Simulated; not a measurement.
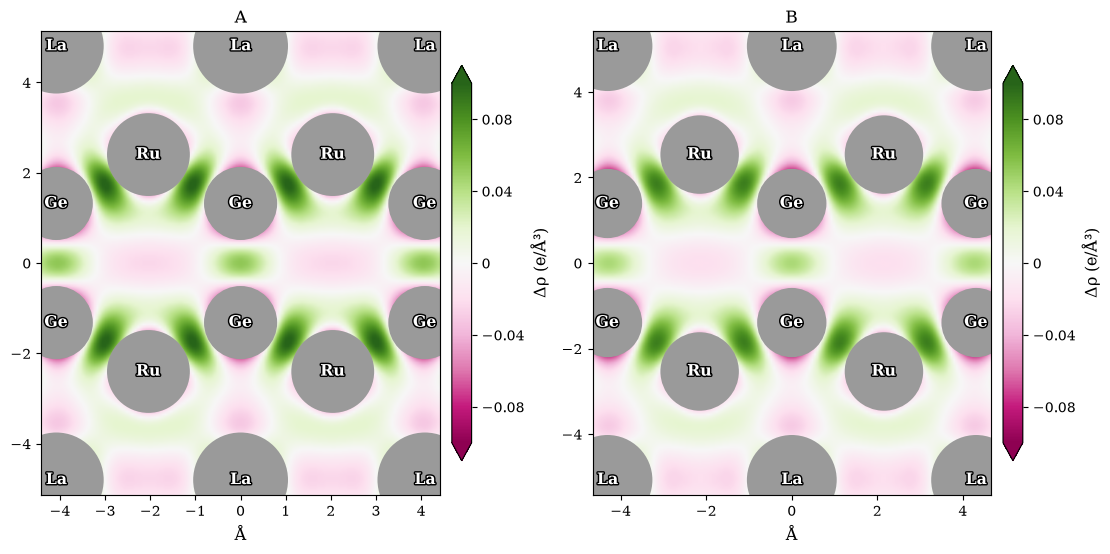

LaGe2Ru2: deformation density on the (100) plane of the conventional cell at two volumes, with the same fractional coordinates and one colour scale. Grey discs cover the cores.

Space group I4/mmm. The cell comes from a database of computed structures, not from a measurement.

The calculation used DFT PBE, scalar-relativistic, plane waves, PAW.

**Which panel is the larger cell, by how much, and what changes?**

B is the larger cell: A has 85 % of the volume of B.
- From B to A, Ge–Ru goes from 2.44 to 2.31 Å, and Δρ at its midpoint from +0.09 to +0.1 e/Å³.
- From B to A, Ge–Ge goes from 2.79 to 2.64 Å, and Δρ at its midpoint from +0.04 to +0.05 e/Å³.
- The pressure is 2 GPa in B and 38 GPa in A.
- The rearranged charge is 0.23 e an atom in B and 0.23 e in A.
- The scaled cell isn't relaxed: forces reach 2.4 eV/Å.

Of two timed runs behind this (inputs of 5 atoms), the shorter needed 49 s of wall time and the longer 56 s, on 2 threads of Arm Neoverse N1. The hosts were shared with other jobs. The program was a development build.
